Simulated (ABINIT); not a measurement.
## Run report: Ta$_{2}$N, geometry relaxation (part 1 of 4)

- system: Ta$_{2}$N (P-3m1, 3 atoms in the cell)
- method: Kohn-Sham DFT of a periodic cell, r2SCAN, JTH PAW PBE v2.0, no spin polarisation (ABINIT 10.8.3)

The structure derives from a Materials Project entry.

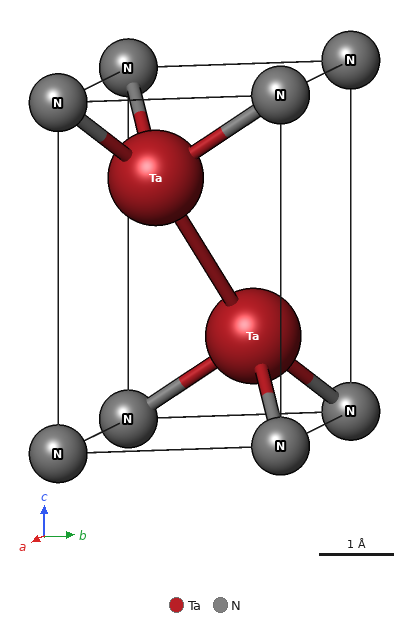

Fig. 1: The input geometry (ball-and-stick view of the cell of the calculation, seen slightly off an axis). Near neighbours in the crystal (not all of them lie inside the picture): Ta has 3 N at 2.18 Å and 12 Ta at 2.99 to 3.11 Å; N has 6 Ta at 2.18 Å.

**Results in brief**

| quantity | value |
| --- | --- |
| outcome | converged |
| space group (tolerance 0.01 Å) | P-3m1 (164) |
| electrons treated | 31 |
| free energy | −1204.7702 eV |
| Fermi energy | 3.912 eV |
| gap on the k-point mesh | none (metallic) |
| pressure | 0.00 GPa |
| final volume | 40.27 Å³ |
| largest force (length of the vector) at the end | under 0.001 eV/Å |
| final cell | a = 3.091 Å, b = 3.091 Å, c = 4.867 Å, α = 90.00°, β = 90.00°, γ = 120.00° |
| hardware | 4 threads of Arm Neoverse V1, 24 GiB of memory available, shared host |

**Notes**

Spin–orbit coupling is left out, which matters for Ta. The cell holds an odd number of electrons but the run has no spin polarisation.

**Input**
```
# Pseudopotentials
pp_dirpath "./"
pseudos "Ta.GGA_PBE-JTH.xml, N.GGA_PBE-JTH.xml"

# Structure
acell 3*1.0
rprim
     5.8824557102     0.0000000000     0.0000000000
    -2.9412278551     5.0943560816     0.0000000000
     0.0000000000     0.0000000000     9.2026657605
ntypat 2
znucl 73 7
natom 3
typat 1 1 2
xred
     0.3333333333     0.6666666667     0.2547110000
     0.6666666667     0.3333333333     0.7452890000
     0.0000000000     0.0000000000     0.0000000000
chkprim 0
chksymtnons 0
tolsym 1.0e-6

# Plane-wave basis
ecut 31.0
pawecutdg 53.0

# k points
kptopt 1
ngkpt 8 8 5
nshiftk 1
shiftk 0.0 0.0 0.0

# Exchange and correlation
ixc -497498
usekden 1
pawxcdev 0

# Bands and occupations
nband 20
occopt 3
tsmear 0.05 eV

# SCF cycle
nstep 100
tolvrs 1.0e-7

# Output
iomode 3
prtwf 0
prtden 0
prteig 0
prtebands 0

# Relaxation
ionmov 2
ntime 60
tolmxf 5.0e-5
optcell 2
dilatmx 1.08
ecutsm 0.5
```

Launch command:
```bash
mpirun --bind-to none -np 4 abinit run.abi > log 2>&1
```

**What the program printed**
```
.Version 10.8.3 of ABINIT
 Symmetries : space group P-3 m 1 (#164); Bravais hP (primitive hexag.)
================================================================================
 Values of the parameters that define the memory need of the present run
     intxc =       0    ionmov =       2      iscf =      17    lmnmax =      18
     lnmax =       6     mgfft =      50  mpssoang =       3    mqgrid =    3258
     natom =       3  nloc_mem =       2    nspden =       1   nspinor =       1
    nsppol =       1      nsym =      12    n1xccc =       1    ntypat =       2
    occopt =       3   xclevel =       2
       mpw =        2880          nfft =       51200          nkpt =          40
Pmy_natom=         1
 PAW method is used; the additional fine FFT grid is defined by:
   mgfftf=        72    nfftf =    145800
================================================================================
================================================================================

--------------------------------------------------------------------------------
------------- Echo of variables that govern the present computation ------------
--------------------------------------------------------------------------------
 -outvars: echo values of preprocessed input variables --------
            acell      1.0000000000E+00  1.0000000000E+00  1.0000000000E+00 Bohr
              amu      1.80947900E+02  1.40067400E+01
          chkprim           0
      chksymtnons           0
          dilatmx      1.08000000E+00
             ecut      3.10000000E+01 Hartree
           ecutsm      5.00000000E-01 Hartree
           ionmov           2
              ixc     -497498
         kptrlatt        8    0    0      0    8    0      0    0    5
          kptrlen      4.60133288E+01
            natom           3
            nband          20
            ngfft          32      32      50
          ngfftdg          45      45      72
             nkpt          40
            nstep         100
             nsym          12
            ntime          60
           ntypat           2
           occopt           3
          optcell           2
        pawecutdg      5.30000000E+01 Hartree
         pawxcdev           0
           prtden           0
        prtebands           0
           prteig           0
          prtkden           1
            prtwf           0
            rprim      5.8824557102E+00  0.0000000000E+00  0.0000000000E+00
                      -2.9412278551E+00  5.0943560816E+00  0.0000000000E+00
                       0.0000000000E+00  0.0000000000E+00  9.2026657605E+00
          spgroup         164
           tolsym      1.00000000E-06
           tolvrs      1.00000000E-07
           tsmear      1.83746611E-03 Hartree
            typat      1  1  2
          usekden           1
           useylm           1
           xangst     -1.8432527018E-17  1.7972114272E+00  1.2404020701E+00
                       1.5564307519E+00  8.9860571359E-01  3.6294389266E+00
                       0.0000000000E+00  0.0000000000E+00  0.0000000000E+00
            xcart     -3.4832427872E-17  3.3962373877E+00  2.3440201985E+00
                       2.9412278551E+00  1.6981186939E+00  6.8586455620E+00
                       0.0000000000E+00  0.0000000000E+00  0.0000000000E+00
             xred      3.3333333333E-01  6.6666666667E-01  2.5471100000E-01
                       6.6666666667E-01  3.3333333333E-01  7.4528900000E-01
                       0.0000000000E+00  0.0000000000E+00  0.0000000000E+00
            znucl       73.00000    7.00000

================================================================================

 chkinp: Checking input parameters for consistency.

================================================================================
== DATASET  1 ==================================================================

--- !DatasetInfo
iteration_state: {dtset: 1, }
dimensions: {natom: 3, nkpt: 40, mband: 20, nsppol: 1, nspinor: 1, nspden: 1, mpw: 2880, }
cutoff_energies: {ecut:  31.0, pawecutdg:  53.0, }
electrons: {nelect:   3.10000000E+01, charge:   0.00000000E+00, occopt:   3.00000000E+00, tsmear:   1.83746611E-03, }
meta: {optdriver: 0, ionmov: 2, optcell: 2, iscf: 17, paral_kgb: 0, }
...

 Real(R)+Recip(G) space primitive vectors, cartesian coordinates (Bohr,Bohr^-1):
 R(1)=  5.8824557  0.0000000  0.0000000  G(1)=  0.1699970  0.0981478  0.0000000
 R(2)= -2.9412279  5.0943561  0.0000000  G(2)=  0.0000000  0.1962957  0.0000000
 R(3)=  0.0000000  0.0000000  9.2026658  G(3)=  0.0000000  0.0000000  0.1086642
 Unit cell volume ucvol=  2.7577927E+02 bohr^3
 Angles (23,13,12)=  9.00000000E+01  9.00000000E+01  1.20000000E+02 degrees

 Coarse grid specifications (used for wave-functions):

 getcut: wavevector=  0.0000  0.0000  0.0000  ngfft=  32  32  50
         ecut(hartree)=     36.158   => boxcut(ratio)=   2.00718

 Fine grid specifications (used for densities):

 getcut: wavevector=  0.0000  0.0000  0.0000  ngfft=  45  45  72
         ecut(hartree)=     61.819   => boxcut(ratio)=   2.11333

--- Pseudopotential description ------------------------------------------------
- pspini: atom type   1  psp file is ./Ta.GGA_PBE-JTH.xml
 Pseudopotential format is: paw10
 basis_size (lnmax)=  6 (lmn_size= 18), orbitals=   0   0   1   1   2   2
 Spheres core radius: rc_sph= 2.41973345
 Shapefunction is SIN type: shapef(r)=[sin(pi*r/rshp)/(pi*r/rshp)]**2
 Radius for shape functions =  2.11065461
 Compensation charge density is not taken into account in XC energy/potential

- pspini: atom type   2  psp file is ./N.GGA_PBE-JTH.xml
 Pseudopotential format is: paw10
 basis_size (lnmax)=  4 (lmn_size=  8), orbitals=   0   0   1   1
 Spheres core radius: rc_sph= 1.20497474
 Shapefunction is SIN type: shapef(r)=[sin(pi*r/rshp)/(pi*r/rshp)]**2
 Radius for shape functions =  1.00243812
 Compensation charge density is not taken into account in XC energy/potential

   4.86425833E+03                                ecore*ucvol(ha*bohr**3)
--------------------------------------------------------------------------------

================================================================================

=== [ionmov= 2] Broyden-Fletcher-Goldfarb-Shanno method (forces)
================================================================================

--- Iteration: ( 1/60) Internal Cycle: (1/1)
--------------------------------------------------------------------------------

---SELF-CONSISTENT-FIELD CONVERGENCE--------------------------------------------

--- !BeginCycle
iteration_state: {dtset: 1, itime: 1, icycle: 1, }
solver: {iscf: 17, nstep: 100, nline: 4, wfoptalg: 10, }
tolerances: {tolvrs: 1.00E-07, }
...

     iter   Etot(hartree)      deltaE(h)  residm     nres2
 ETOT  1  -35.266388477223    -3.527E+01 1.246E+01 8.489E+01
 ETOT  2  -44.758557513494    -9.492E+00 2.083E-01 3.412E+02
 ETOT  3  -44.399754499411     3.588E-01 6.105E-02 1.261E+02
 ETOT  4  -44.280929684091     1.188E-01 2.229E-02 1.194E+01
 ETOT  5  -44.350991321174    -7.006E-02 1.805E-02 4.916E+01
 ETOT  6  -44.265163771826     8.583E-02 1.704E-02 1.017E+01
 ETOT  7  -44.273636113882    -8.472E-03 8.586E-03 2.036E-01
 ETOT  8  -44.274511319714    -8.752E-04 2.750E-03 4.046E-01
 ETOT  9  -44.274738293666    -2.270E-04 2.247E-03 3.848E-01
 ETOT 10  -44.273948825938     7.895E-04 2.989E-03 5.235E-03
 ETOT 11  -44.274071034192    -1.222E-04 1.078E-03 1.643E-03
 ETOT 12  -44.274069854395     1.180E-06 1.746E-03 3.523E-04
 ETOT 13  -44.274070042198    -1.878E-07 6.061E-04 9.038E-04
 ETOT 14  -44.274070176400    -1.342E-07 8.300E-04 8.049E-04
 ETOT 15  -44.274069933403     2.430E-07 5.022E-04 4.914E-04
 ETOT 16  -44.274069586917     3.465E-07 4.238E-04 4.456E-05
 ETOT 17  -44.274069588203    -1.286E-09 3.902E-04 3.342E-05
 ETOT 18  -44.274069575502     1.270E-08 3.118E-04 1.473E-05
 ETOT 19  -44.274069565908     9.594E-09 2.670E-04 9.944E-09

 At SCF step   19       nres2   =  9.94E-09 < tolvrs=  1.00E-07 =>converged.

Result for kinetic energy density :

--------------------------------------------------------------------------------
 Total kinetic energy density [Ha/Bohr^3]
)     Maximum=    2.6629E+00  at reduced coord.    0.0000    0.0000    0.0000
)     Minimum=    5.9688E-03  at reduced coord.    0.0000    0.0000    0.5000
   Integrated=    1.7798E+01
--------------------------------------------------------------------------------

 Cartesian components of stress tensor (hartree/bohr^3)
  sigma(1 1)=  1.52471975E-04  sigma(3 2)=  0.00000000E+00
  sigma(2 2)=  1.52471977E-04  sigma(3 1)=  0.00000000E+00
  sigma(3 3)=  1.11038631E-04  sigma(2 1)=  0.00000000E+00

--- !ResultsGS
iteration_state: {dtset: 1, itime: 1, icycle: 1, }
comment   : Summary of ground state results
lattice_vectors:
- [  5.8824557,   0.0000000,   0.0000000, ]
- [ -2.9412279,   5.0943561,   0.0000000, ]
- [  0.0000000,   0.0000000,   9.2026658, ]
lattice_lengths: [   5.88246,    5.88246,    9.20267, ]
lattice_angles: [ 90.000,  90.000, 120.000, ] # degrees, (23, 13, 12)
lattice_volume:   2.7577927E+02
convergence: {deltae:  9.594E-09, res2:  9.944E-09, residm:  2.670E-04, diffor: null, }
etotal    :  -4.42740696E+01
entropy   :   0.00000000E+00
fermie    :   1.40414346E-01
cartesian_stress_tensor: # hartree/bohr^3
- [  1.52471975E-04,   0.00000000E+00,   0.00000000E+00, ]
- [  0.00000000E+00,   1.52471977E-04,   0.00000000E+00, ]
- [  0.00000000E+00,   0.00000000E+00,   1.11038631E-04, ]
pressure_GPa:  -4.0795E+00
xred      :
- [  3.3333E-01,   6.6667E-01,   2.5471E-01, Ta]
- [  6.6667E-01,   3.3333E-01,   7.4529E-01, Ta]
- [  0.0000E+00,   0.0000E+00,   0.0000E+00,  N]
cartesian_forces: # hartree/bohr
- [  3.66193353E-28,   7.75213379E-28,  -2.71180437E-04, ]
- [ -3.66193353E-28,  -4.93317605E-28,   2.71180437E-04, ]
- [ -0.00000000E+00,  -2.81895774E-28,  -0.00000000E+00, ]
force_length_stats: {min:   2.81895774E-28, max:   2.71180437E-04, mean:   1.80786958E-04, }
...

 Integrated electronic density in atomic spheres:
 ------------------------------------------------
 Atom  Sphere_radius  Integrated_density
    1        2.41973         10.60021890
    2        2.41973         10.60021890
    3        1.20497          2.60273161

---OUTPUT-----------------------------------------------------------------------

 Cartesian coordinates (xcart) [bohr]
 -3.48324278716857E-17  3.39623738773333E+00  2.34402019852272E+00
  2.94122785510000E+00  1.69811869386667E+00  6.85864556197728E+00
  0.00000000000000E+00  0.00000000000000E+00  0.00000000000000E+00
 Reduced coordinates (xred)
  3.33333333333333E-01  6.66666666666667E-01  2.54711000000000E-01
  6.66666666666667E-01  3.33333333333333E-01  7.45289000000000E-01
  0.00000000000000E+00  0.00000000000000E+00  0.00000000000000E+00
 Cartesian forces (fcart) [Ha/bohr]; max,rms= 2.71180E-04 1.27836E-04 (free atoms)
  3.66193352682339E-28  7.75213379414858E-28 -2.71180436738845E-04
 -3.66193352682339E-28 -4.93317605082182E-28  2.71180436738845E-04
 -0.00000000000000E+00 -2.81895774332675E-28 -0.00000000000000E+00
 Gradient of E wrt nuclear positions in reduced coordinates (gred)
 -2.15411617852351E-27 -2.87215490469801E-27  2.49558292009400E-03
  2.15411617852351E-27  1.43607745234901E-27 -2.49558292009400E-03
  0.00000000000000E+00  1.43607745234901E-27  0.00000000000000E+00
 Scale of Primitive Cell (acell) [bohr]
  1.00000000000000E+00  1.00000000000000E+00  1.00000000000000E+00
 Real space primitive translations (rprimd) [bohr]
  5.88245571020000E+00  0.00000000000000E+00  0.00000000000000E+00
 -2.94122785510000E+00  5.09435608160000E+00  0.00000000000000E+00
  0.00000000000000E+00  0.00000000000000E+00  9.20266576050000E+00
 Unitary Cell Volume (ucvol) [Bohr^3]=  2.75779266711069E+02
 Angles (23,13,12)= [degrees]
  9.00000000000000E+01  9.00000000000000E+01  1.20000000000341E+02
 Lengths [Bohr]
  5.88245571020000E+00  5.88245571013935E+00  9.20266576050000E+00
 Stress tensor in cartesian coordinates (strten) [Ha/bohr^3]
  1.52471975347318E-04  0.00000000000000E+00  0.00000000000000E+00
  0.00000000000000E+00  1.52471977109964E-04  0.00000000000000E+00
  0.00000000000000E+00  0.00000000000000E+00  1.11038631367077E-04
 Total energy (etotal) [Ha]= -4.42740695659079E+01

--- Iteration: ( 2/60) Internal Cycle: (1/1)
--------------------------------------------------------------------------------

---SELF-CONSISTENT-FIELD CONVERGENCE--------------------------------------------

--- !BeginCycle
iteration_state: {dtset: 1, itime: 2, icycle: 1, }
solver: {iscf: 17, nstep: 100, nline: 4, wfoptalg: 10, }
tolerances: {tolvrs: 1.00E-07, }
...

     iter   Etot(hartree)      deltaE(h)  residm     nres2
 ETOT  1  -44.275124458850    -4.428E+01 3.574E+00 7.037E-01
 ETOT  2  -44.274437309140     6.871E-04 9.968E-02 4.893E-02
 ETOT  3  -44.274433380827     3.928E-06 1.773E-02 1.035E-02
 ETOT  4  -44.274439291680    -5.911E-06 5.568E-02 1.403E-03
 ETOT  5  -44.274441304706    -2.013E-06 1.128E-03 9.047E-05
 ETOT  6  -44.274441446891    -1.422E-07 3.692E-03 5.079E-06
 ETOT  7  -44.274441463829    -1.694E-08 2.244E-05 6.500E-07
 ETOT  8  -44.274441466478    -2.649E-09 3.471E-05 8.790E-08

 At SCF step    8       nres2   =  8.79E-08 < tolvrs=  1.00E-07 =>converged.

Result for kinetic energy density :

--------------------------------------------------------------------------------
 Total kinetic energy density [Ha/Bohr^3]
)     Maximum=    2.6690E+00  at reduced coord.    0.0000    0.0000    0.0000
)     Minimum=    6.1190E-03  at reduced coord.    0.0000    0.0000    0.5000
   Integrated=    1.7845E+01
--------------------------------------------------------------------------------
```
